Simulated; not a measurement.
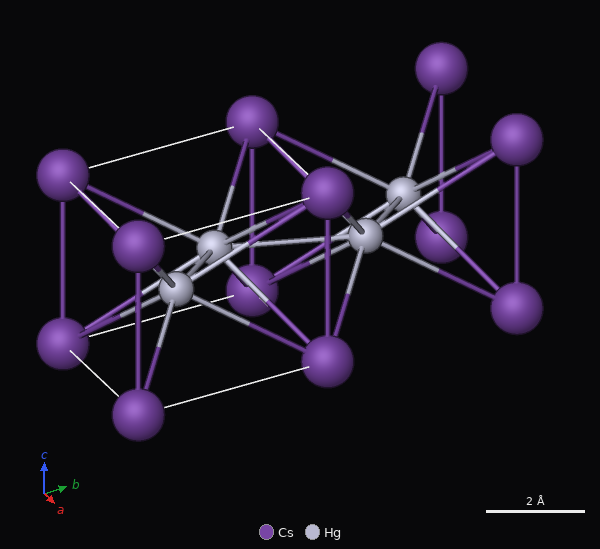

Reference structure: a symmetric starting cell of CsHg2 (made from another compound by putting Cs in place of Na). A ball-and-stick model of the cell of the calculation, repeated 1 × 2 × 1 with one cell outlined, seen slightly off an axis.

Method: DFT PBEsol, scalar-relativistic, plane waves, PAW. Set-up: plane-wave cutoff 420 eV; k-point mesh 9 × 9 × 12; occupations gaussian; smearing width 0.1 eV; no spin polarisation.

The variant: All lengths are scaled by +4.4 % (volume +13.9 %), the atoms keeping their fractional coordinates. No relaxation follows. The starting cell wasn't computed here and needn't be at equilibrium, so the pressure needn't be due to the change alone.

Predict the response.

The pressure is −0.8 GPa (not all of it need come from the change, since the unchanged cell can be under pressure at this level too). The principal stresses (compression positive) are 0.0 GPa along c and −1.3 GPa across it. All forces vanish by symmetry. Among the bonded contacts that change: Cs–Hg 3.684 → 3.848 Å, Cs–Cs 3.582 → 3.741 Å, Hg–Hg 3.220 → 3.362 Å. The space group stays P6/mmm (No. 191).

Drawn alike, the variant:

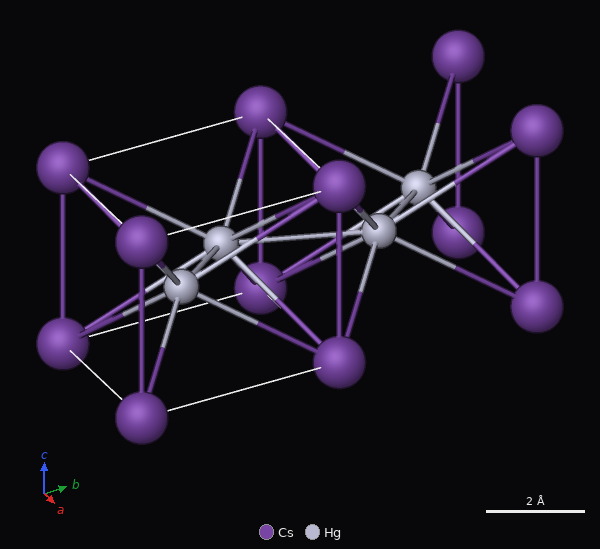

Run time: the PBEsol single point behind this (3 atoms in its input) took 21 s on one thread (processor not recorded). The program was a development build.
